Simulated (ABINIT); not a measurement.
**Run report: CaO, optical-spectrum calculation (part 2 of 2)**

Continued. System: CaO (2 atoms in the cell). Method: Kohn-Sham DFT of a periodic cell, LDA, PseudoDojo NC SR LDA v0.4.1 standard, no spin polarisation (ABINIT 10.8.3); cutoff 952.4 eV, 6×6×6 k-mesh, fixed occupations. The structure derives from a Materials Project entry.

Geometry of the input (Å; fractional positions):
```
0.0000  2.4036  2.4036
2.4036  0.0000  2.4036
2.4036  2.4036  0.0000
Ca 0.0000  0.0000  0.0000
O  0.5000  0.5000  0.5000
```

**The program's output, continued**
```
--- !ResultsGS
iteration_state: {dtset: 1, }
comment   : Summary of ground state results
lattice_vectors:
- [  0.0000000,   4.5420620,   4.5420620, ]
- [  4.5420620,   0.0000000,   4.5420620, ]
- [  4.5420620,   4.5420620,   0.0000000, ]
lattice_lengths: [   6.42345,    6.42345,    6.42345, ]
lattice_angles: [ 60.000,  60.000,  60.000, ] # degrees, (23, 13, 12)
lattice_volume:   1.8740845E+02
convergence: {deltae: -2.416E-13, res2:  6.600E-14, residm:  5.360E-16, diffor: null, }
etotal    :  -5.53315886E+01
entropy   :   0.00000000E+00
fermie    :   1.67170317E-01
cartesian_stress_tensor: # hartree/bohr^3
- [  2.81917076E-04,   0.00000000E+00,   0.00000000E+00, ]
- [  0.00000000E+00,   2.81917076E-04,   0.00000000E+00, ]
- [  0.00000000E+00,   0.00000000E+00,   2.81917076E-04, ]
pressure_GPa:  -8.2943E+00
xred      :
- [  0.0000E+00,   0.0000E+00,   0.0000E+00, Ca]
- [  5.0000E-01,   5.0000E-01,   5.0000E-01,  O]
cartesian_forces: # hartree/bohr
- [ -0.00000000E+00,  -0.00000000E+00,  -0.00000000E+00, ]
- [ -0.00000000E+00,  -0.00000000E+00,  -0.00000000E+00, ]
force_length_stats: {min:   0.00000000E+00, max:   0.00000000E+00, mean:   0.00000000E+00, }
...

 Integrated electronic density in atomic spheres:
 ------------------------------------------------
 Atom  Sphere_radius  Integrated_density
    1        2.00000          7.63504606
    2        2.00000          6.12465757
================================================================================

 ----iterations are completed or convergence reached----

 Mean square residual over all n,k,spin=   38.937E-18; max=  53.600E-17
 reduced coordinates (array xred) for    2 atoms
       0.000000000000      0.000000000000      0.000000000000
       0.500000000000      0.500000000000      0.500000000000
 rms dE/dt=  0.0000E+00; max dE/dt=  0.0000E+00; dE/dt below (all hartree)
    1       0.000000000000      0.000000000000      0.000000000000
    2       0.000000000000      0.000000000000      0.000000000000

 cartesian coordinates (angstrom) at end:
    1      0.00000000000000     0.00000000000000     0.00000000000000
    2      2.40355569604410     2.40355569604410     2.40355569604410

 cartesian forces (hartree/bohr) at end:
    1     -0.00000000000000    -0.00000000000000    -0.00000000000000
    2     -0.00000000000000    -0.00000000000000    -0.00000000000000
 frms,max,avg= 0.0000000E+00 0.0000000E+00   0.000E+00  0.000E+00  0.000E+00 h/b

 cartesian forces (eV/Angstrom) at end:
    1     -0.00000000000000    -0.00000000000000    -0.00000000000000
    2     -0.00000000000000    -0.00000000000000    -0.00000000000000
 frms,max,avg= 0.0000000E+00 0.0000000E+00   0.000E+00  0.000E+00  0.000E+00 e/A
 length scales=  6.423445672775  6.423445672775  6.423445672775 bohr
              =  3.399141063200  3.399141063200  3.399141063200 angstroms
 Fermi (or HOMO) energy (hartree) =   0.16717   Average Vxc (hartree)=  -0.40888
 Eigenvalues (hartree) for nkpt=  28  k points:
 kpt#   1, nband=  8, wtk=  0.02778, kpt= -0.0833 -0.1667  0.0000 (reduced coord)
  -1.19346   -0.50650   -0.49700   -0.49661   -0.37438    0.13732    0.16165    0.16347
 prteigrs : prtvol=0 or 1, do not print more k-points.

--- !EnergyTerms
iteration_state     : {dtset: 1, }
comment             : Components of total free energy in Hartree
kinetic             :  2.43773677055781E+01
hartree             :  1.02464120008052E+01
xc                  : -1.14681832325923E+01
Ewald energy        : -4.15179927792728E+01
psp_core            :  1.60418218082210E+00
local_psp           : -3.90793364909416E+01
non_local_psp       :  5.05962056907574E-01
total_energy        : -5.53315885586937E+01
total_energy_eV     : -1.50564922787432E+03
band_energy         : -5.38423250439314E+00
...

 Cartesian components of stress tensor (hartree/bohr^3)
  sigma(1 1)=  2.81917076E-04  sigma(3 2)=  0.00000000E+00
  sigma(2 2)=  2.81917076E-04  sigma(3 1)=  0.00000000E+00
  sigma(3 3)=  2.81917076E-04  sigma(2 1)=  0.00000000E+00

-Cartesian components of stress tensor (GPa)         [Pressure= -8.2943E+00 GPa]
- sigma(1 1)=  8.29428673E+00  sigma(3 2)=  0.00000000E+00
- sigma(2 2)=  8.29428673E+00  sigma(3 1)=  0.00000000E+00
- sigma(3 3)=  8.29428673E+00  sigma(2 1)=  0.00000000E+00

================================================================================
== DATASET  2 ==================================================================

--- !DatasetInfo
iteration_state: {dtset: 2, }
dimensions: {natom: 2, nkpt: 28, mband: 18, nsppol: 1, nspinor: 1, nspden: 1, mpw: 1880, }
cutoff_energies: {ecut:  35.0, pawecutdg:  -1.0, }
electrons: {nelect:   1.60000000E+01, charge:   0.00000000E+00, occopt:   1.00000000E+00, tsmear:   1.00000000E-02, }
meta: {optdriver: 0, ionmov: 0, optcell: 0, iscf: -2, paral_kgb: 0, }
...

 mkfilename : getden/=0, take file _DEN from output of DATASET   1.

 Exchange-correlation functional for the present dataset will be:
  LDA: Perdew-Wang 92 LSD fit to Ceperley-Alder data - ixc=7
  J.P.Perdew and Y.Wang, PRB 45, 13244 (1992)

 Real(R)+Recip(G) space primitive vectors, cartesian coordinates (Bohr,Bohr^-1):
 R(1)=  0.0000000  4.5420620  4.5420620  G(1)= -0.1100822  0.1100822  0.1100822
 R(2)=  4.5420620  0.0000000  4.5420620  G(2)=  0.1100822 -0.1100822  0.1100822
 R(3)=  4.5420620  4.5420620  0.0000000  G(3)=  0.1100822  0.1100822 -0.1100822
 Unit cell volume ucvol=  1.8740845E+02 bohr^3
 Angles (23,13,12)=  6.00000000E+01  6.00000000E+01  6.00000000E+01 degrees

 getcut: wavevector=  0.0000  0.0000  0.0000  ngfft=  36  36  36
         ecut(hartree)=     35.000   => boxcut(ratio)=   2.10443
--------------------------------------------------------------------------------

================================================================================
 Non-SCF case, kpt    1 ( -0.08333 -0.16667  0.00000), residuals and eigenvalues=
  3.96E-13  6.84E-13  3.77E-13  7.22E-13  9.08E-13  3.89E-13  8.93E-13  7.13E-13
  1.69E-13  8.39E-13  5.64E-13  2.10E-13  3.09E-13  4.54E-13  9.28E-13  5.69E-07
  4.69E-06  3.50E-03
 -1.1935E+00 -5.0650E-01 -4.9700E-01 -4.9661E-01 -3.7438E-01  1.3732E-01
  1.6165E-01  1.6347E-01  3.7394E-01  3.8093E-01  4.1713E-01  4.1907E-01
  4.6433E-01  4.8494E-01  7.4893E-01  9.2886E-01  9.3450E-01  1.0038E+00
 prteigrs : prtvol=0 or 1, do not print more k-points.

--- !ResultsGS
iteration_state: {dtset: 2, }
comment   : Summary of ground state results
lattice_vectors:
- [  0.0000000,   4.5420620,   4.5420620, ]
- [  4.5420620,   0.0000000,   4.5420620, ]
- [  4.5420620,   4.5420620,   0.0000000, ]
lattice_lengths: [   6.42345,    6.42345,    6.42345, ]
lattice_angles: [ 60.000,  60.000,  60.000, ] # degrees, (23, 13, 12)
lattice_volume:   1.8740845E+02
convergence: {deltae:  0.000E+00, res2:  0.000E+00, residm:  9.985E-13, diffor:  0.000E+00, }
etotal    :  -5.53315886E+01
entropy   :   0.00000000E+00
fermie    :   1.67170317E-01
cartesian_stress_tensor: null
pressure_GPa: null
xred      :
- [  0.0000E+00,   0.0000E+00,   0.0000E+00, Ca]
- [  5.0000E-01,   5.0000E-01,   5.0000E-01,  O]
cartesian_forces: null
force_length_stats: {min: null, max: null, mean: null, }
...

 Integrated electronic density in atomic spheres:
 ------------------------------------------------
 Atom  Sphere_radius  Integrated_density
    1        2.00000          7.63504606
    2        2.00000          6.12465757
================================================================================

 ----iterations are completed or convergence reached----

 Mean square residual over all n,k,spin=   47.969E-14; max=  99.851E-14
 reduced coordinates (array xred) for    2 atoms
       0.000000000000      0.000000000000      0.000000000000
       0.500000000000      0.500000000000      0.500000000000

 cartesian coordinates (angstrom) at end:
    1      0.00000000000000     0.00000000000000     0.00000000000000
    2      2.40355569604410     2.40355569604410     2.40355569604410
 length scales=  6.423445672775  6.423445672775  6.423445672775 bohr
              =  3.399141063200  3.399141063200  3.399141063200 angstroms
 Eigenvalues (hartree) for nkpt=  28  k points:
 kpt#   1, nband= 18, wtk=  0.02778, kpt= -0.0833 -0.1667  0.0000 (reduced coord)
  -1.19346   -0.50650   -0.49700   -0.49661   -0.37438    0.13732    0.16165    0.16347
   0.37394    0.38093    0.41713    0.41907    0.46433    0.48494    0.74893    0.92886
   0.93450    1.00383
 prteigrs : prtvol=0 or 1, do not print more k-points.

================================================================================
== DATASET  3 ==================================================================

--- !DatasetInfo
iteration_state: {dtset: 3, }
dimensions: {natom: 2, nkpt: 28, mband: 14, nsppol: 1, nspinor: 1, nspden: 1, mpw: 1880, }
cutoff_energies: {ecut:  35.0, pawecutdg:  -1.0, }
electrons: {nelect:   1.60000000E+01, charge:   0.00000000E+00, occopt:   1.00000000E+00, tsmear:   1.00000000E-02, }
meta: {optdriver: 8, wfk_task: 7, }
...

 mkfilename : getwfk/=0, take file _WFK from output of DATASET   2.

 Exchange-correlation functional for the present dataset will be:
  LDA: Perdew-Wang 92 LSD fit to Ceperley-Alder data - ixc=7
  J.P.Perdew and Y.Wang, PRB 45, 13244 (1992)

--------------------------------------------------------------------------------

 Computation of velocity matrix elements (DDK)

 Parameters extracted from the Abinit header:
    ecut:     35.0
    nkpt:    864
    mband:   18
    nsppol:  1
    nspinor: 1
    useylm:  0
    inclvkb: 2
    bmin: 1, bmax: 18
    Computing diagonal and off-diagonal matrix elements
    Between band index bmin: 1, bmax: 18

== END DATASET(S) ==============================================================
================================================================================

 -outvars: echo values of variables after computation  --------
            acell      6.4234456728E+00  6.4234456728E+00  6.4234456728E+00 Bohr
           etotal1    -5.5331588559E+01
           etotal3     0.0000000000E+00
            fcart1    -0.0000000000E+00 -0.0000000000E+00 -0.0000000000E+00
                      -0.0000000000E+00 -0.0000000000E+00 -0.0000000000E+00
            fcart3     0.0000000000E+00  0.0000000000E+00  0.0000000000E+00
                       0.0000000000E+00  0.0000000000E+00  0.0000000000E+00
            rprim      0.0000000000E+00  7.0710678120E-01  7.0710678120E-01
                       7.0710678120E-01  0.0000000000E+00  7.0710678120E-01
                       7.0710678120E-01  7.0710678120E-01  0.0000000000E+00
           strten1     2.8191707593E-04  2.8191707593E-04  2.8191707593E-04
                       0.0000000000E+00  0.0000000000E+00  0.0000000000E+00
           strten3     0.0000000000E+00  0.0000000000E+00  0.0000000000E+00
                       0.0000000000E+00  0.0000000000E+00  0.0000000000E+00
           xangst      0.0000000000E+00  0.0000000000E+00  0.0000000000E+00
                       2.4035556960E+00  2.4035556960E+00  2.4035556960E+00
             xred      0.0000000000E+00  0.0000000000E+00  0.0000000000E+00
                       5.0000000000E-01  5.0000000000E-01  5.0000000000E-01
 Calculation completed.
```

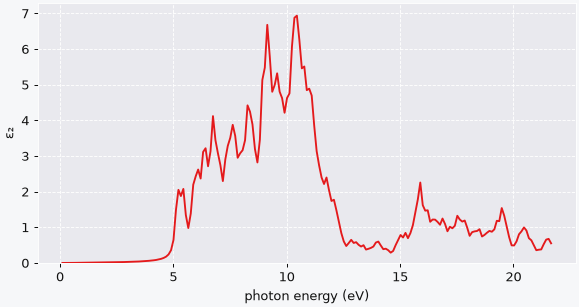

Fig. 1: Imaginary part of the dielectric function (first component that the program prints). The highest peak, 6.9, lies at 10.45 eV.

**Summary**

```json
{"quantity": "outcome", "value": "converged"}
{"quantity": "space group (tolerance 0.01 Å)", "value": "Fm-3m (225)"}
{"quantity": "electrons treated", "value": "16"}
{"quantity": "free energy", "value": "−1505.6492 eV"}
{"quantity": "Fermi energy of the self-consistent step", "value": "4.549 eV"}
{"quantity": "pressure", "value": "−8.29 GPa"}
{"quantity": "largest force (length of the vector)", "value": "under 0.001 eV/Å"}
```

Points of doubt noted for this run: cutoff too low for stress. The cell is under a tension of 8.3 GPa at this level, so it is not at its volume of zero pressure.

Hardware: one thread of Arm Neoverse V1. The host was shared with other jobs.
